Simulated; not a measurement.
## A series of single points on SnO$_{2}$

System: SnO$_{2}$ (Pbcn, 12 atoms in the cell).
Method: DFT LDA, scalar-relativistic, plane waves, PAW, PAW set soft_1, no spin polarisation.

The 6 runs differ only in the geometry, by an even scaling of the cell at fixed fractional positions. The structure derives from a Materials Project entry.

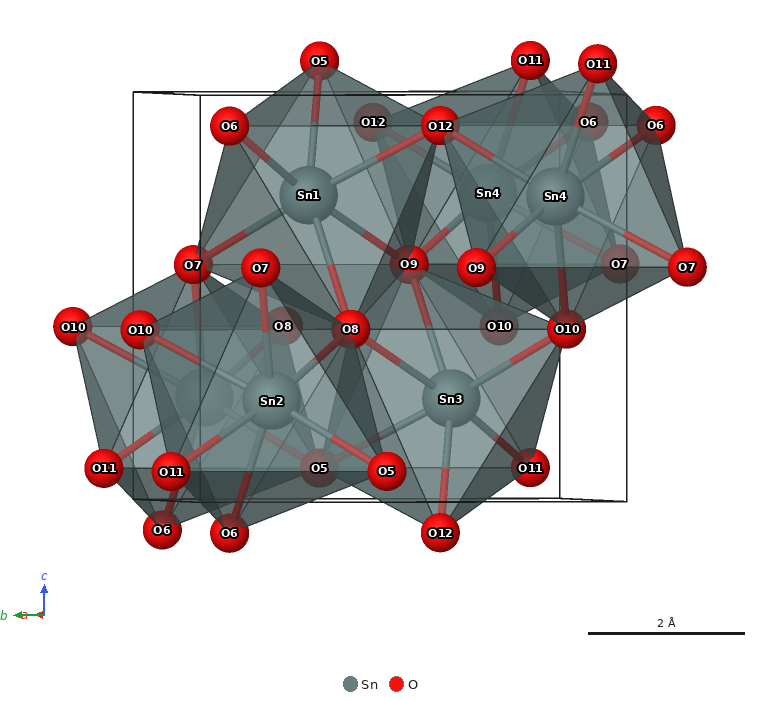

Figure 1. The structure of run 4 (polyhedral view of the cell of the calculation, seen at an oblique angle; polyhedra are completed across the faces of the cell; atoms are numbered from 1 in the order of the input).

**Input of run 4**
```yaml
crystal:
  lattice:
    - [4.7437162477, 0.0, 0.0]
    - [0.0, 5.592095316, 0.0]
    - [0.0, 0.0, 5.2482957334]
  atoms:
    - { symbol: Sn, position: [0.5, 0.6673419135, 0.75] }
    - { symbol: Sn, position: [0.0, 0.8326580865, 0.25] }
    - { symbol: Sn, position: [0.5, 0.3326580865, 0.25] }
    - { symbol: Sn, position: [0.0, 0.1673419135, 0.75] }
    - { symbol: O, position: [0.7309254637, 0.6050162923, 0.0776916535] }
    - { symbol: O, position: [0.2309254637, 0.8949837077, 0.9223083465] }
    - { symbol: O, position: [0.7690745363, 0.8949837077, 0.5776916535] }
    - { symbol: O, position: [0.2690745363, 0.6050162923, 0.4223083465] }
    - { symbol: O, position: [0.7309254637, 0.3949837077, 0.5776916535] }
    - { symbol: O, position: [0.2309254637, 0.1050162923, 0.4223083465] }
    - { symbol: O, position: [0.7690745363, 0.1050162923, 0.0776916535] }
    - { symbol: O, position: [0.2690745363, 0.3949837077, 0.9223083465] }
basis:
  ecutwfc: 520.0
kpoints:
  mp_grid: { grid: [6, 6, 6] }
hamiltonian:
  xc: lda
  pseudopotentials: { kind: paw, paw: { folder: soft_1 } }
scf:
  occupations: { method: gaussian, width: 0.05 }
output:
  forces: true
  stress: true
  eigenvalues: true
```

Command:
```bash
dft run input.yaml --threads 4 --pin off --max-ram 8192MiB --backend cpu --events-out ev --progress --plain --runs-dir out
```

Run 3 differs from it as follows:
```diff
-    - [4.7437162477, 0.0, 0.0]
-    - [0.0, 5.592095316, 0.0]
-    - [0.0, 0.0, 5.2482957334]
+    - [4.6578152375, 0.0, 0.0]
+    - [0.0, 5.4908315363, 0.0]
+    - [0.0, 0.0, 5.1532576067]
```

**Results, with one run withheld**

| run | volume per atom (Å³) | free energy per atom, from the lowest run given (meV) | pressure (GPa) | gap on the mesh (eV) |
| --- | --- | --- | --- | --- |
| 1 | 9.746 | 280.01 | 57.12 | 3.61 |
| 2 | 10.364 | 110.57 | 32.02 | 2.83 |
| 3 | 10.983 | ? | ? | ? |
| 4 | 11.602 | 0.00 | −0.13 | 1.47 |
| 5 | 12.221 | 20.83 | −10.13 | 0.89 |
| 6 | 12.839 | 74.64 | −17.38 | 0.42 |

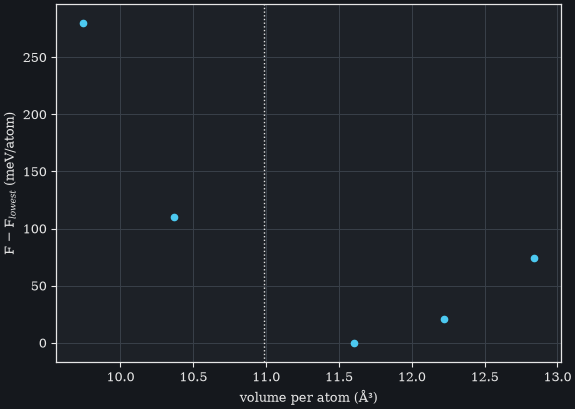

Figure 2. Free energy per atom of the runs given; the dotted line marks run 3.

Estimate the energy of run 3 from the others.

A cubic polynomial in V^(−2/3) (the Birch–Murnaghan form), fitted to the 5 runs given, misses them by at most 0.08 meV per atom. With x = V^(−2/3) − 0.19910 Å⁻², it reads F = 7.2702 + 3691.4 x + 4.761e+05 x² + 8.4988e+05 x³ (meV per atom). At run 3 it gives 24.59 meV per atom, and the run itself gives 24.47. The slope of the fit gives a pressure −dF/dV of 13.48 GPa there, and the run prints 13.50 GPa. The fit has its minimum at 11.597 Å³ per atom, where V d²F/dV² gives 218 GPa. Cell shape and fractional positions are held, so this is the stiffness under even scaling; the relaxed bulk modulus wasn't computed. The gap on the mesh goes, without turning, from 3.61 eV in run 1 to 0.42 eV in run 6; run 3 has 2.12 eV. These are gaps of this functional on this mesh, which can miss the band edges; they aren't the measured gap.

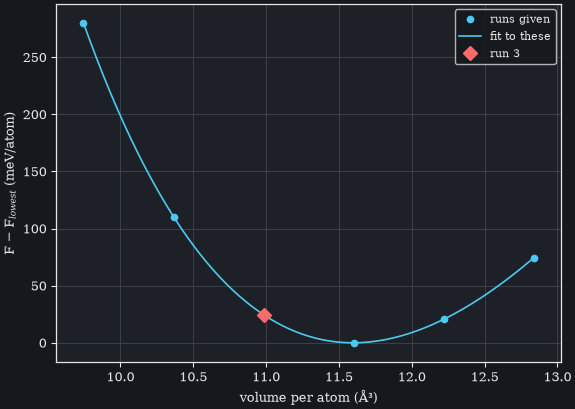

Figure 3. The fit and the withheld run.

**Output, shortened to warnings, some set-up lines, iterations and results (run 3)**
```
Warning: [file] the record states the generating functional pbe (its physics header spells it `PBE`), which answers neither for hamiltonian.xc's functional nor for the lda family's — results may be inconsistent (PPs are generated against a specific XC)
Warning: [file] the record states the generating functional pbe (its physics header spells it `PBE`), which answers neither for hamiltonian.xc's functional nor for the lda family's — results may be inconsistent (PPs are generated against a specific XC)
Basis set: ecut = 520 eV, 3559 PW (Γ)
Symmetry: 8 space group operations
k-points: 64 of 216
Initial density: superposition of atomic densities (chi_scale 0.1, normalization cell, long waves kept (reshape's long-wave potential 0.00 eV rms))
[...]
SCF iter   1: F=—  HF=-27962.377656 eV  |F-HF|=—  |Δ(HF+E_count)|=         —  Δρ=7.75e-2  dr2=6.17e0  ethr=3.10e-3  ⟨swp⟩=6.2  Hψ=17070  notcnv=0  defer=27
SCF iter   2: F=—  HF=-27960.911450 eV  |F-HF|=—  |Δ(HF+E_count)|=    1.47e0  Δρ=3.58e-2  dr2=9.17e-1  ethr=3.10e-3  ⟨swp⟩=3.0  Hψ=8307  notcnv=0  defer=478
SCF iter   3: F=—  HF=-27960.684735 eV  |F-HF|=—  |Δ(HF+E_count)|=   2.27e-1  Δρ=1.17e-2  dr2=1.44e-1  ethr=8.82e-4  ⟨swp⟩=3.0  Hψ=6477  notcnv=0  defer=478
SCF iter   4: F=—  HF=-27960.647722 eV  |F-HF|=—  |Δ(HF+E_count)|=   3.70e-2  Δρ=1.89e-3  dr2=3.76e-3  ethr=1.38e-4  ⟨swp⟩=2.0  Hψ=5146  notcnv=0  defer=478
SCF iter   5: F=—  HF=-27960.648157 eV  |F-HF|=—  |Δ(HF+E_count)|=   4.35e-4  Δρ=6.44e-4  dr2=4.23e-4  ethr=3.61e-6  ⟨swp⟩=2.9  Hψ=6806  notcnv=0  defer=286
SCF iter   6: F=—  HF=-27960.648235 eV  |F-HF|=—  |Δ(HF+E_count)|=   7.88e-5  Δρ=9.75e-5  dr2=9.29e-6  ethr=4.06e-7  ⟨swp⟩=2.8  Hψ=5952  notcnv=0  defer=286
SCF iter   7: F=—  HF=-27960.648237 eV  |F-HF|=—  |Δ(HF+E_count)|=   1.21e-6  Δρ=1.62e-5  dr2=3.85e-7  ethr=8.93e-9  ⟨swp⟩=2.0  Hψ=5456  notcnv=0  defer=286
SCF iter   8: F=-27960.648237 eV  HF=-27960.648237 eV  |F-HF|=2.24e-9  |Δ(HF+E_count)|=   6.26e-8  Δρ=2.42e-6  dr2=7.70e-9  ethr=9.62e-11  ⟨swp⟩=13.4  Hψ=19900  notcnv=0
SCF 1 converged in 8 iterations: F = -27960.648237 eV  dr2 = 7.70e-9
SCF converged after 8 iterations
Free energy (F): -27960.648237 eV
Harris-Foulkes:  -27960.648237 eV  (|F-HF|=2.24e-9)
Internal energy: -27960.648237 eV  (E = F + TS)
E sigma→0 (E₀):  -27960.648237 eV
Fermi energy:    11.270637 eV
--- Per-component energies (eV) ---
  E_band       = -122.367139
  E_kinetic    = 2049.838494
  E_local      = -5886.191096  (includes V_loc(G=0)·N_el)
  E_nonlocal   = 1041.908383
  E_hartree    = 2706.398213
  E_xc         = -1064.538447
  E_vxc        = -1052.202160  (∫ρ·V_xc dr)
  E_paw        = -18139.775010  (= ΣΔE_a)
  E_vpaw       = -1688.518669  (= ΣTr[D̂ρ^β])
  E_aug_tail   = 0.002141  (compensation charges beyond the density's cutoff)
  E_ewald      = -8670.765850
  E_core_change = 2.474936  (= ΣΔE_core)
  E_smearing   = -0.000000  (= −TS)
  E_closure    = -0.000000  (closes the sum)
  Σ components = -27960.648237   (vs F -27960.648237, Δ=0.00e0)
--- Forces (eV/Å), atoms counted from 1 ---
  atom   1  Sn    -0.00000000     0.21573435     0.00000000
  atom   2  Sn    -0.00000000    -0.21573435     0.00000000
  atom   3  Sn     0.00000000    -0.21573435    -0.00000000
  atom   4  Sn     0.00000000     0.21573435     0.00000000
  atom   5  O      0.07922834    -0.08519928    -0.11845787
  atom   6  O      0.07922834     0.08519928     0.11845787
  atom   7  O     -0.07922834     0.08519928    -0.11845787
  atom   8  O     -0.07922834    -0.08519928     0.11845787
  atom   9  O      0.07922834     0.08519928    -0.11845787
  atom  10  O      0.07922834    -0.08519928     0.11845787
  atom  11  O     -0.07922834    -0.08519928    -0.11845787
  atom  12  O     -0.07922834     0.08519928     0.11845787
  max |Σ_I F_I| component: 2.78e-17 eV/Å
--- Stress (GPa, compression-positive) ---
       11.935775       0.000000       0.000000
        0.000000      16.702037       0.000000
        0.000000       0.000000      11.854480
  P = ⅓ Tr σ = 13.4974 GPa (134.974 kbar)
```

Warnings of the run: the PAW datasets were made with another functional.

Timing: 6 timed runs behind this (LDA single point; inputs of 12 atoms) took 22 to 26 s of wall time each (median 24 s), on 4 threads of Arm Neoverse N1. The hosts were shared, and the program was a development build.
